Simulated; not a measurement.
**HfH2: a failed or faulty run and its cure**

System: HfH2 (I4/mmm, 3 atoms in the cell).
Method of run A: DFT, gga, plane waves, PAW.

The structure comes from a database or a generator, so it may or may not be a known phase. Text and figures count atoms from 1; the logs count them from 0 in places.

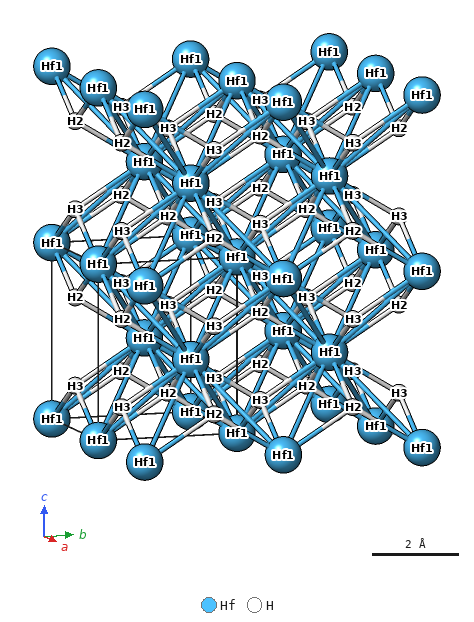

**Figure 1.** The input geometry (ball-and-stick view of the cell 2 times as large as that of the calculation, set on its symmetry axes, repeated 2 × 2 × 2, seen slightly off an axis; atoms are numbered from 1 in the order of the input).

## Input file, run A
```yaml
crystal:
  lattice:
    - [-1.7162677905, 1.7162677905, 2.0946543924]
    - [1.7162677905, -1.7162677905, 2.0946543924]
    - [1.7162677905, 1.7162677905, -2.0946543924]
  atoms:
    - { symbol: Hf, position: [0.0, 0.0, 0.0] }
    - { symbol: H, position: [0.75, 0.25, 0.5] }
    - { symbol: H, position: [0.25, 0.75, 0.5] }
basis:
  ecutwfc: 420
kpoints:
  mp_grid: { grid: [18, 18, 18] }
hamiltonian:
  xc: gga
scf:
  occupations: { method: gaussian, width: 0.1 }
  max_iter: 80
output:
  forces: true
  eigenvalues: true
  stress: true
relax:
  adjacent_minimum: "off"
  f_tol: 0.01
  max_steps: 30
  cell: { stress_tol: 0.1, fix: [volume] }
```

Command:
```bash
dft run input.yaml --threads 1 --pin off --max-ram 2560MiB --backend cpu --events-out ev --progress --plain --runs-dir out
```

Hardware: 1 thread of Intel Xeon @ 2.50GHz (Skylake/Cascade Lake), 128 GiB of memory available, shared host.

## Output (run A)
```
Error: YAML parse error: error: line 15 column 7: hamiltonian.xc: unknown variant `gga`, expected one of `lda`, `lda-pw`, `pw92`, `pbe`, `pbesol`, `rpbe`, `revpbe`, `blyp`, `pbe0`, `revpbe0`, `b3lyp`, `b3lyp5`, `hse06`, `wpbeh`, `hiss`, `lc_wpbe`, `cam_b3lyp`, `hf`, `r2scan`, `r2scanh`, `r2scan0`, `r2scan50`
  --> <input>:15:7
   |
13 |   mp_grid: { grid: [18, 18, 18] }
14 | hamiltonian:
15 |   xc: gga
   |       ^ hamiltonian.xc: unknown variant `gga`, expected one of `lda`, `lda-pw`, `pw92`, `pbe`, `pbesol`, `rpbe`, `revpbe`, `blyp`, `pbe0`, `revpbe0`, `b3lyp`, `b3lyp5`, `hse06`, `wpbeh`, `hiss`, `lc_wpbe`, `cam_b3lyp`, `hf`, `r2scan`, `r2scanh`, `r2scan0`, `r2scan50`
16 | scf:
17 |   occupations: { method: gaussian, width: 0.1 }
   |
```

### Diagnose this run and give a change of the input that cures it.

The input was spoiled on purpose: an unknown functional (`hamiltonian.xc`). The program refused the input: “YAML parse error: error: line 15 column 7: hamiltonian.xc: unknown variant `gga`, expected one of `lda`, `lda-pw`, `pw92`, `pbe`, `pbesol`, `rpbe`, `revpbe`, `blyp`, `pbe0`, `revpbe0`, `b3lyp`, `b3lyp5`, `hse06`, `wpbeh`, `hiss`, `lc_wpbe`, `cam_b3lyp`, `hf`, `r2scan`, `r2scanh`, `r2scan0`, `r2scan50` --> …”

A run of the same system that converges differs from this input as follows (lines with − go, lines with + come):
```diff
-  xc: gga
+  xc: pbe
-  max_iter: 80
```

## Output, shortened to warnings, some set-up lines, iterations and results (run B)
```
Basis set: ecut = 420 eV, 479 PW (Γ), exchange–correlation on 48×48×48 points (8 copies of the dense FFT grid, shifted against one another)
Symmetry: 16 space group operations
k-points: 480 of 5832
Initial density: superposition of atomic densities (neutral atoms: chi_scale 0, normalization atom), corrected by the library's trained network
[...]
SCF iter   1: F=—  HF=-15754.477698 eV  |F-HF|=—  |Δ(HF+E_count)|=         —  Δρ=1.45e-3  dr2=2.41e-4  ethr=1.77e-3  ⟨swp⟩=4.8  Hψ=36042  notcnv=0
SCF iter   2: F=—  HF=-15754.478166 eV  |F-HF|=—  |Δ(HF+E_count)|=   4.67e-4  Δρ=8.61e-4  dr2=8.72e-5  ethr=8.62e-7  ⟨swp⟩=2.5  Hψ=19253  notcnv=0
SCF iter   3: F=—  HF=-15754.478342 eV  |F-HF|=—  |Δ(HF+E_count)|=   1.76e-4  Δρ=1.91e-4  dr2=6.82e-6  ethr=3.11e-7  ⟨swp⟩=2.0  Hψ=14765  notcnv=0
SCF iter   4: F=—  HF=-15754.478335 eV  |F-HF|=—  |Δ(HF+E_count)|=   7.20e-6  Δρ=8.04e-5  dr2=1.31e-6  ethr=2.44e-8  ⟨swp⟩=2.0  Hψ=15431  notcnv=0
SCF iter   5: F=—  HF=-15754.478336 eV  |F-HF|=—  |Δ(HF+E_count)|=   1.04e-6  Δρ=3.31e-5  dr2=1.81e-7  ethr=4.68e-9  ⟨swp⟩=2.0  Hψ=12290  notcnv=0
[... 10 lines ...]
SCF iter   3: F=—  HF=-15754.478612 eV  |F-HF|=—  |Δ(HF+E_count)|=   4.92e-8  Δρ=5.68e-6  dr2=5.73e-9  ethr=1.62e-10  ⟨swp⟩=2.0  Hψ=14054  notcnv=0
SCF iter   4: F=—  HF=-15754.478612 eV  |F-HF|=—  |Δ(HF+E_count)|=   4.27e-9  Δρ=2.57e-6  dr2=6.80e-10  ethr=2.05e-11  ⟨swp⟩=2.0  Hψ=14947  notcnv=0
SCF iter   5: F=-15754.478612 eV  HF=-15754.478612 eV  |F-HF|=5.46e-12  |Δ(HF+E_count)|=  5.31e-10  Δρ=3.39e-7  dr2=2.96e-11  ethr=1.00e-12  ⟨swp⟩=3.4  Hψ=38324  notcnv=0
SCF 3 converged in 5 iterations: F = -15754.478612 eV  dr2 = 2.96e-11
relax step   3: F+E_penalty+E_count = -15754.47861216 eV  Δ(F+E_penalty+E_count) = -1.560e-5 eV  max|allowed force component| = 1.446e-19 eV/Å  Δτ_max = 0.0000 Å  P = +9.896 …
basis re-selected at this cell: Δ(F+E_penalty+E_count) = -1.560e-5 eV, ΔP = +0.000 GPa vs the last step (what re-selecting the basis moved, of the pressure what is left beyond the Pulay correction that the steps carried, after the strain that the cell walked since its last selection, with what the …
SCF converged after 5 iterations
Free energy (F): -15754.478612 eV
Harris-Foulkes:  -15754.478612 eV  (|F-HF|=5.46e-12)
Internal energy: -15754.476450 eV  (E = F + TS)
E sigma→0 (E₀):  -15754.477531 eV
Entropy (-TS):   -0.002162 eV (-0.721 meV/atom)
Fermi energy:    19.618529 eV
--- Per-component energies (eV) ---
  E_band       = 36.108088
  E_kinetic    = 455.946501
  E_local      = -5175.452462  (includes V_loc(G=0)·N_el)
  E_nonlocal   = -1241.317990
  E_hartree    = 2433.565141
  E_xc         = -320.165913
  E_vxc        = -292.574371  (∫ρ·V_xc dr)
  E_paw        = -6928.484661  (= ΣΔE_a)
  E_vpaw       = 1422.379056  (= ΣTr[D̂ρ^β])
  E_aug_tail   = -0.002666  (compensation charges beyond the density's cutoff)
  E_ewald      = -4978.564401
  E_smearing   = -0.002162  (= −TS)
  E_closure    = 0.000000  (closes the sum)
  Σ components = -15754.478612   (vs F -15754.478612, Δ=0.00e0)
--- Forces (eV/Å), atoms counted from 1 ---
  atom   1  Hf     0.00000000     0.00000000     0.00000000
  atom   2  H      0.00000000     0.00000000     0.00000000
  atom   3  H      0.00000000     0.00000000     0.00000000
  max |Σ_I F_I| component: 4.34e-19 eV/Å
--- Stress (GPa, compression-positive) ---
        9.868819       0.000000       0.000000
        0.000000       9.868819       0.000000
        0.000000      -0.000000       9.951258
  P = ⅓ Tr σ = 9.8963 GPa (98.963 kbar)
--- Relaxed structure (2 steps of the walk, 2 accepted, 1 SCFs on fresh bases) ---
  F+E_penalty+E_count = -15754.47861216 eV   max|allowed force component| = 1.446e-19 eV/Å   (the final SCF, on the basis selected at the relaxed cell)
  cell:  # Å, volume = 24.6798 Å³
    - [-1.7215270453298002, 1.7215270453298002, 2.081875628497232]
    - [1.7215270453298002, -1.7215270453298002, 2.081875628497232]
    - [1.7215270453298002, 1.7215270453298002, -2.081875628497232]
  atoms:
    - { symbol: Hf, position: [-4.675673660038592e-36, -8.76688811257236e-37, -5.5523624712958284e-36] }
[...]
```

## The two runs side by side

```csv
quantity,run A,run B
outcome,refused,converged
free energy per atom (eV),–,−5251.4929
gap on the mesh (eV),–,0.00
pressure (GPa),–,9.90
volume per atom (Å³),–,8.23
largest force (eV/Å),–,0.000
SCF iterations,–,14
irreducible k-points,–,480
```

Notes on run B: Spin–orbit coupling is left out, which matters for Hf. The cell is under a pressure of 9.9 GPa at this level, so it is not at its volume of zero pressure.
